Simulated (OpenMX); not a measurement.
# Zr: 7 runs along one coordinate

System: Zr (P6₃/mmc, 2 atoms in the cell).
Method: Kohn-Sham DFT of a periodic cell, LDA, OpenMX 2013 LDA set, no spin polarisation (OpenMX 3.8.5).

The 7 runs differ only in the geometry, by an even scaling of the cell at fixed fractional positions. The structure derives from an entry of the Crystallography Open Database.

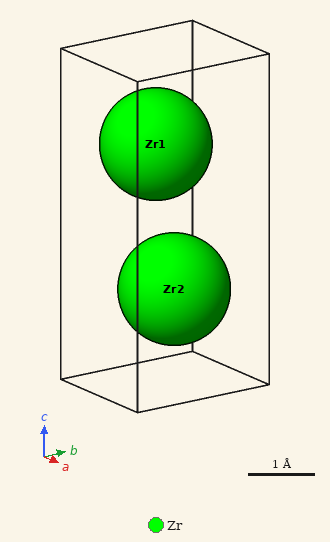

Figure 1. The structure of run 4 (spheres-only view of the cell of the calculation, seen slightly off an axis; atoms are numbered from 1 in the order of the input).

**Input of run 4**
```
System.CurrrentDirectory             ./
System.Name                          Zr
DATA.PATH                            ./DFT_DATA13
level.of.stdout                      1
level.of.fileout                     0
Species.Number                       1
<Definition.of.Atomic.Species
  Zr  Zr7.0-s3p2d2           Zr_CA13
Definition.of.Atomic.Species>

Atoms.Number                         2
Atoms.SpeciesAndCoordinates.Unit     FRAC
<Atoms.SpeciesAndCoordinates
    1  Zr    0.6666666667    0.3333333333    0.7500000000   6.000  6.000
    2  Zr    0.3333333333    0.6666666667    0.2500000000   6.000  6.000
Atoms.SpeciesAndCoordinates>

Atoms.UnitVectors.Unit               Ang
<Atoms.UnitVectors
     3.2320000000    0.0000000000    0.0000000000
    -1.6160000000    2.7989941050    0.0000000000
     0.0000000000    0.0000000000    5.1470000000
Atoms.UnitVectors>

scf.XcType                           LDA
scf.SpinPolarization                 off
scf.ElectronicTemperature            580.226
scf.energycutoff                     400.0
scf.maxIter                          100
scf.EigenvalueSolver                 band
scf.Kgrid                            9 9 5
scf.Mixing.Type                      rmm-diisk
scf.Init.Mixing.Weight               0.05
scf.Min.Mixing.Weight                0.001
scf.Max.Mixing.Weight                0.3
scf.Mixing.History                   25
scf.Mixing.StartPulay                8
scf.criterion                        1.0e-8
scf.stress.tensor                    on
MD.Type                              nomd
Band.dispersion                      on
Band.Nkpath                          9
<Band.kpath
    8   0.000000  0.000000  0.000000    0.500000  0.000000  0.000000  G M
    5   0.500000  0.000000  0.000000    0.333333  0.333333  0.000000  M K
   10   0.333333  0.333333  0.000000    0.000000  0.000000  0.000000  K G
    5   0.000000  0.000000  0.000000    0.000000  0.000000  0.500000  G A
    8   0.000000  0.000000  0.500000    0.500000  0.000000  0.500000  A L
    5   0.500000  0.000000  0.500000    0.333333  0.333333  0.500000  L H
   10   0.333333  0.333333  0.500000    0.000000  0.000000  0.500000  H A
    5   0.500000  0.000000  0.500000    0.500000  0.000000  0.000000  L M
    5   0.333333  0.333333  0.000000    0.333333  0.333333  0.500000  K H
Band.kpath>
```

Command:
```bash
openmx Zr.dat -nt 1 > Zr.std
```

Run 5 has the same physical settings and fractional positions; its lattice vectors (Å) are:
```
   3.253405    0.000000    0.000000
  -1.626702    2.817531    0.000000
   0.000000    0.000000    5.181087
```

**Results, with one run withheld**

```tsv
run	volume per atom (Å³)	free energy per atom, from the lowest run given (meV)
1	21.884	0.38
2	22.350	0.00
3	22.815	6.12
4	23.281	18.13
5	23.746	?
6	24.212	57.69
7	24.678	84.42
```

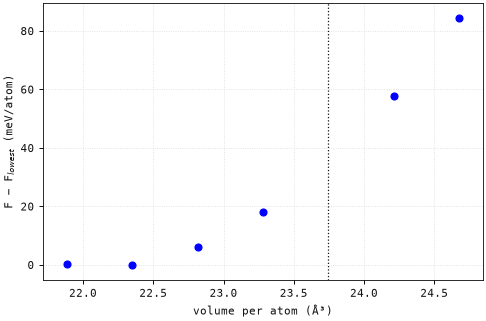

Figure 2. Free energy per atom of the runs given; the dotted line marks run 5.

Fit the runs given and predict run 5.

A cubic polynomial in V^(−2/3) (the Birch–Murnaghan form), fitted to the 6 runs given, misses them by at most 0.01 meV per atom. With x = V^(−2/3) − 0.12305 Å⁻², it reads F = 14.678 − 8150.9 x + 1.091e+06 x² − 2.1943e+06 x³ (meV per atom). At run 5 it gives 35.45 meV per atom, and the run itself gives 35.46. The fit has its minimum at 22.140 Å³ per atom, where V d²F/dV² gives 110 GPa. Cell shape and fractional positions are held, so this is the stiffness under even scaling; the relaxed bulk modulus wasn't computed.

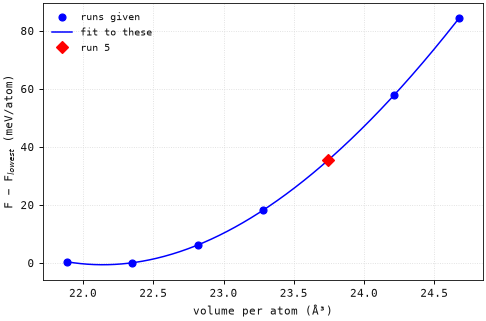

Figure 3. The fit and the withheld run.

**Some lines of the output (run 5)**
```
[...]
  Cell_Volume =    320.497158331111 (Bohr^3)
        Total energy (Hartree) at MD = 1
   kloop=0
   kloop=1
   kloop=202
```

Notes: With a small basis of atomic orbitals these values can differ much from converged plane-wave results.

Wall time of the runs with 2 atoms in the input: LDA single point (6 runs), 55 to 60 s each; LDA band structure, 64 s. They ran on one thread of Arm Neoverse V1. Each time covers all that its run computed. The hosts were shared with other jobs, which can slow a run.
